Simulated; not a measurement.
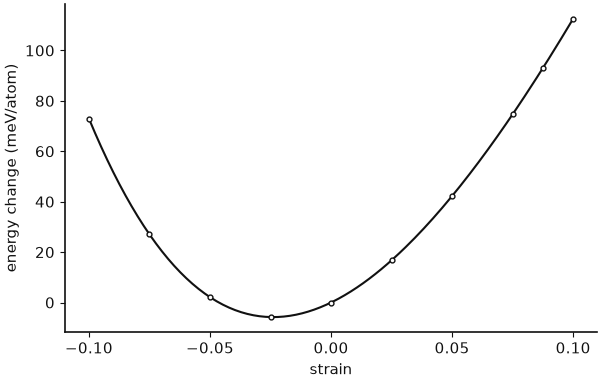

Plotted: energy change against strain for SnO, space group Pmn2_1 (No. 31).

Structure:
```
CELL_PARAMETERS angstrom
3.35500 0.00000 0.00000
0.00000 5.67410 0.00000
0.00000 0.00000 4.22197
ATOMIC_POSITIONS crystal
Sn 0.00000 0.23191 0.51314
Sn 0.50000 0.76809 0.01314
O 0.00000 0.89125 0.73686
O 0.50000 0.10875 0.23686
```

How it was computed, with an electronic-structure code: homogeneous strain of a crystal along one Voigt pattern with engineering shear, fractional coordinates fixed, by plane-wave density functional theory with PAW datasets, free energies less that of the undisturbed cell, pressure positive in compression; scalar-relativistic. Level: PBEsol, no spin polarisation.

| setting | value |
| --- | --- |
| wave cutoff | 420 eV |
| k mesh | 8×6×6 |
| occupations | Gaussian |
| smearing width | 0.05 eV |
| k shift | (0, 0, 0) (mesh steps) |
| start | as given |
| strain pattern | (1, 0, 0, 0, 0, 0) (xx yy zz yz xz xy with engineering shear) |

From this curve and the settings, what does the calculation give for the tensile stress summed over the strain pattern, pressure and gap on the k mesh at the same points?

The tensile stress summed over the strain pattern rises from −18.5 GPa at strain −0.1000 to 12.8 GPa at 0.1000, and changes sign near −0.024. The pressure falls from 8.9 GPa at strain −0.1000 to −8.7 GPa at 0.1000, and changes sign near −0.033. The gap on the k mesh stays open and runs from 1.459 eV at strain −0.1000 to 1.327 eV at 0.1000, with its least value, 1.296 eV, at 0.0500.

```csv
strain,tensile stress summed over the strain pattern (GPa),pressure (GPa),gap on the k mesh (eV)
-0.1000,-18.5,8.9,1.459
-0.0750,-11.1,5.0,1.411
-0.0500,-5.0,1.8,1.398
-0.0250,-0.2,-0.9,1.379
0.0000,3.7,-3.1,1.340
0.0250,6.8,-4.9,1.307
0.0500,9.3,-6.4,1.296
0.0750,11.3,-7.6,1.304
0.0875,12.1,-8.2,1.313
0.1000,12.8,-8.7,1.327
```

Limits of the calculation: reference crystal is not relaxed.

Timing: 10 of the runs behind this (PBEsol single point; inputs of 4 atoms) needed 5.1 to 9.1 s of wall time each (median 7.3 s), on 1 to 2 threads of Arm Neoverse V2 or Intel Xeon Platinum 8488C (Sapphire Rapids). Launch command of the longest: `dft run input.yaml --threads 1 --pin off --max-ram 2560MiB --backend cpu --events-out ev --progress --plain --runs-dir out`. The hosts were shared with other jobs. The program was a development build.
